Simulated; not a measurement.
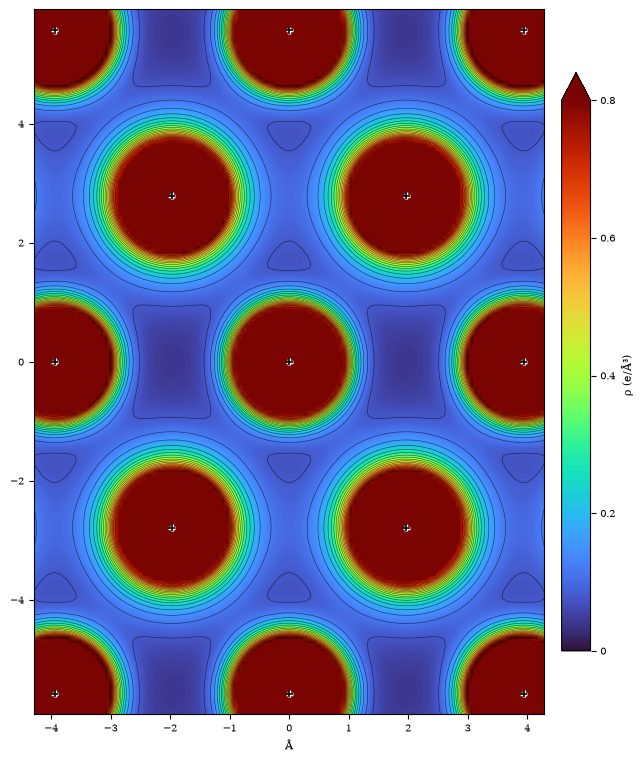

The valence charge density (pseudo) on a plane through atoms (crosses mark nuclei in the plane).

Theory: DFT r2SCAN, scalar-relativistic, plane waves, PAW.

Candidates:
A. InSe, a = 4.04 Å, b = 4.04 Å, c = 17.42 Å, α = 90.00°, β = 90.00°, γ = 120.00°. Space group P6₃/mmc.
B. SrTl, a = 3.94 Å, b = 3.94 Å, c = 3.94 Å, α = 90.00°, β = 90.00°, γ = 90.00°. Space group Pm-3m; changed on purpose from its base cell (volume × 0.91); computed pressure about 4 GPa in this cell; computed without spin polarisation.

Which candidate gave the map?

Candidate B: SrTl on the (11̄0) plane of the conventional cell, which holds Sr and Tl. Sr–Tl (3.41 Å): ρ is about 0.11 e/Å³ halfway.

Of two timed runs behind this (inputs of 2 to 8 atoms), the shorter needed 10 s of wall time and the longer 2.9 min, on 1 to 2 threads of Arm Neoverse V2. The hosts were shared with other jobs. The program was a development build.
